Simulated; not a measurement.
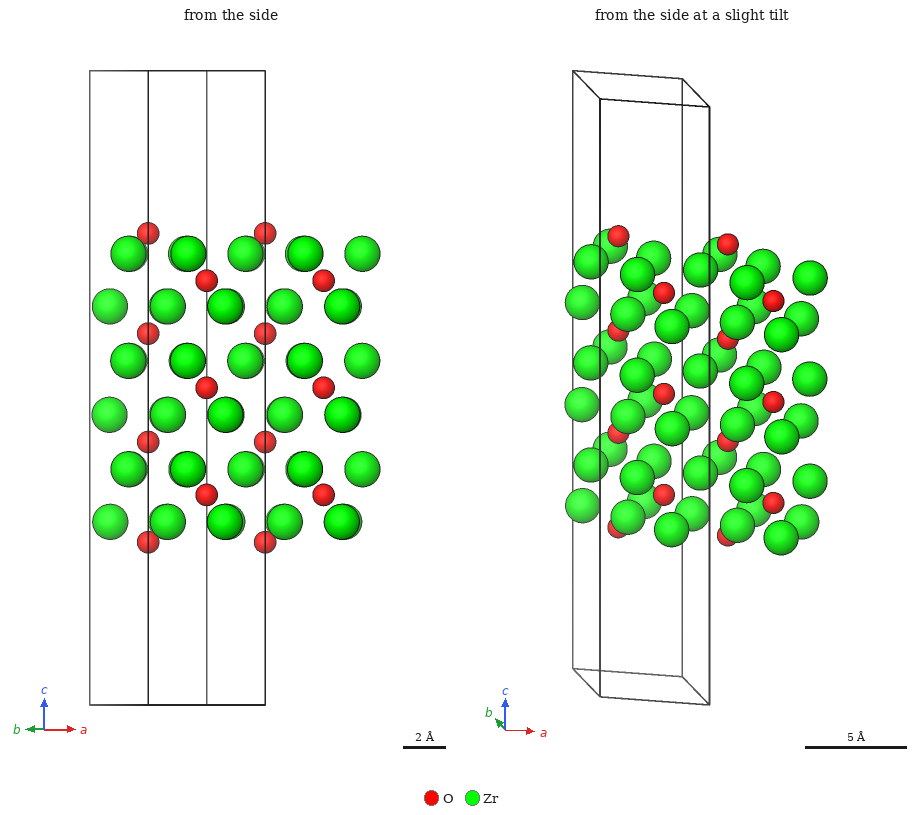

A spheres-only picture of a periodic slab, seen from the side and from the side at a slight tilt. The surface normal points up in side views; the box is the simulation cell. 2×1 cells are drawn in the plane, with atoms at the edges repeated.

The cell holds 18 Zr, 7 O. The slab was cut from bulk Zr3O (P6_322).

Give the termination of both faces.

The top face ends in O, the bottom face in O. The two faces are alike.

How thick is it?

About 15 Å from the lowest to the highest atom, with about 16 Å of vacuum to the next image.

How are the atomic planes stacked?

13 planes: O / Zr / O / Zr / O / Zr / O / Zr / O / Zr / O / Zr / O.

Which (hkl) is this?

(0 0 1).

The structure was taken from a structure based on an entry of the Crystallography Open Database, from which, or from its relaxed cell, a slab was cut. The atoms were relaxed in a fixed cell with DFT PBE, scalar-relativistic, plane waves, PAW.

Run time: the PBE relaxation behind this (25 atoms in its input) took 2.8 min of wall time on 4 threads of Intel Xeon Platinum 8488C (Sapphire Rapids), with a peak memory of 2.9 GiB. The host was shared, so the time is rough. The program was a development build.
